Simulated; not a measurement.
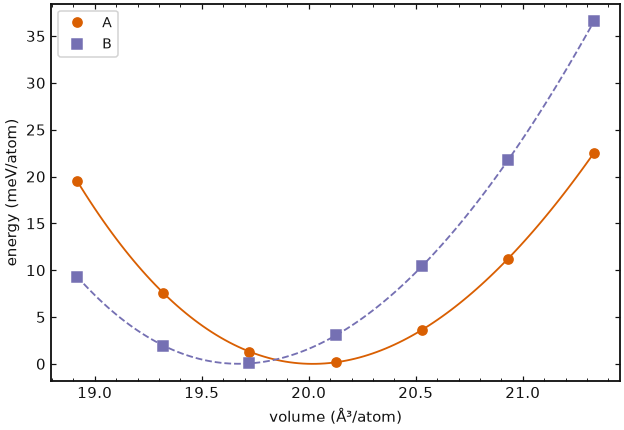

The figure compares two calculations of the energy against volume, each curve from its own zero. The first is for Si, space group P6_3/mmc (No. 194).

The cell holds 4 atoms.

Method: all-electron LAPW DFT, no spin polarisation; energies at scaled volumes of the given cell, shape and fractions fixed, counted from the fit's minimum, third-order Birch-Murnaghan fit. Level: PBEsol.

- k mesh: 8×8×4
- occupations: Fermi–Dirac
- smearing width: 0.05 eV
- potentials: all electron LAPW, scalar relativistic
- program settings: basis error eV/atom 0.002

In the second, the level changes from PBEsol to LDA.

Question: Which of A and B is the second calculation, and what did the change do?

Answer: B. The equilibrium volume falls from 20.02 to 19.67 Å³/atom (−1.7 %) and the bulk modulus rises from 93.6 to 96.4 GPa (+3.0 %).

For both, limits of the calculation: the atomic fractions, and in a volume scan the shape, are frozen while scaling, which makes layered, chain and framework solids too stiff.

V0 and the bulk modulus come from third-order Birch–Murnaghan fits.

Wall time of the runs with 4 atoms in the input: LDA equation of state, 11 s; PBEsol equation of state, 12 s. They ran on 2 threads of AMD EPYC 9R45 (Zen 5). This isn't a like-for-like benchmark. The hosts were shared, so the times are rough. The program was a development build.
